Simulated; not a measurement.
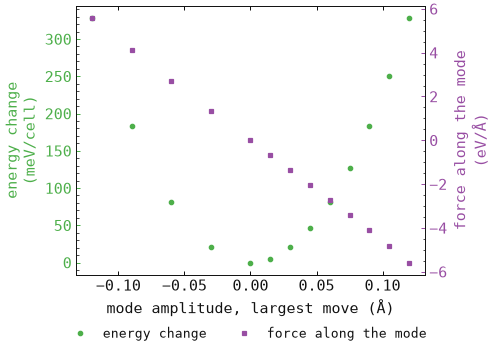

Plotted: energy change and force along the mode against mode amplitude for Rh, space group P6_3/mmc (No. 194).

Structure:
```
CELL_PARAMETERS angstrom
2.70364 0.00000 0.00000
-1.35182 2.34142 0.00000
0.00000 0.00000 4.34862
ATOMIC_POSITIONS crystal
Rh 0.66667 0.33333 0.75000
Rh 0.33333 0.66667 0.25000
```

Displacement pattern for amplitude 1 (x, y, z for each atom, in the order of the cell):
```
atom     x     y      z
 Rh1  0.00  0.00  -1.00
 Rh2  0.00  0.00   1.00
```

How it was computed, with an electronic-structure code: a normal mode of the cell frozen into a crystal at growing amplitude, by plane-wave density functional theory with PAW datasets, free energies less that of the undisturbed cell; scalar-relativistic. Level: r2SCAN, no spin polarisation.

```csv
setting,value
wave cutoff,500 eV
k mesh,24×24×14
occupations,Gaussian
smearing width,0.15 eV
k shift,"(0, 0, 0) (mesh steps)"
start,relaxed
```

The points at mode amplitude −0.09, −0.03, 0.06 and 0.12 follow from computed ones by symmetry.

**Is the starting structure at a minimum along this coordinate?**

Yes: the energy rises on both sides of the starting structure, which is therefore a minimum along this path.

**Read off the course of the force along the mode.**

It falls from 5.6 eV/Å at mode amplitude −0.120 Å to −5.6 eV/Å at 0.120 Å, and changes sign near 0.000 Å.

The computed values:

```tsv
mode amplitude, largest move (Å)	energy change (meV/cell)	force along the mode (eV/Å)
-0.120	328.2	5.6
-0.090	183.4	4.1
-0.060	81.2	2.7
-0.030	20.3	1.4
0.000	0.0	0.0
0.015	5.1	-0.7
0.030	20.3	-1.4
0.045	45.7	-2.0
0.060	81.2	-2.7
0.075	127.1	-3.4
0.090	183.4	-4.1
0.105	250.3	-4.8
0.120	328.2	-5.6
```

Timing: 9 of the runs behind this (r2SCAN single point; inputs of 2 atoms) took 10 to 30 s of wall time each (median 11 s), on 1 to 2 threads of Intel Xeon 6975P-C (Granite Rapids) or Intel Xeon Platinum 8259CL (Skylake/Cascade Lake). Launch command of the longest: `dft run input.yaml --threads 1 --pin off --max-ram 2560MiB --backend cpu --events-out ev --progress --plain --runs-dir out`. The hosts were shared with other jobs. The program was a development build.
